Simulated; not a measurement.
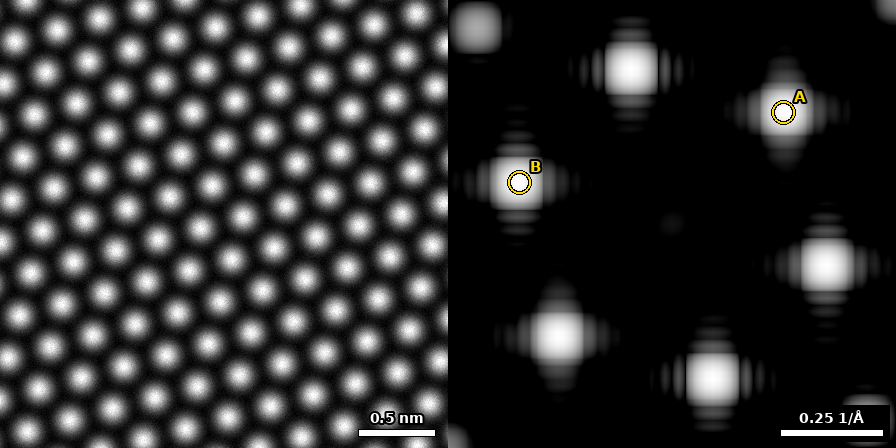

Dark-field STEM-like image of a crystal. Simulation: incoherent imaging, intensity Z^1.7 per atom, probe width 1.30 Å, thin sample. The display is stretched by a gamma of 0.8; percentages refer to the linear signal. Shot noise was added.

The right panel is the modulus of the image's Fourier transform on a logarithmic scale.

### Which lattice spacings do the marked spots stand for, and what angle do A and B enclose?

A: 2.5 Å, B: 2.5 Å; A and B enclose about 120°.

The crystal is Cd (Im-3m, No. 229) along [111]; the spots are (-1 0 1) and (1 -1 0). Atomic positions: the end point of a relaxation with the program, DFT PBE, scalar-relativistic, plane waves, PAW.

Cost: the PBE cell relaxation behind this took 27 s (wall time) on one thread (processor not recorded). The program was a development build.
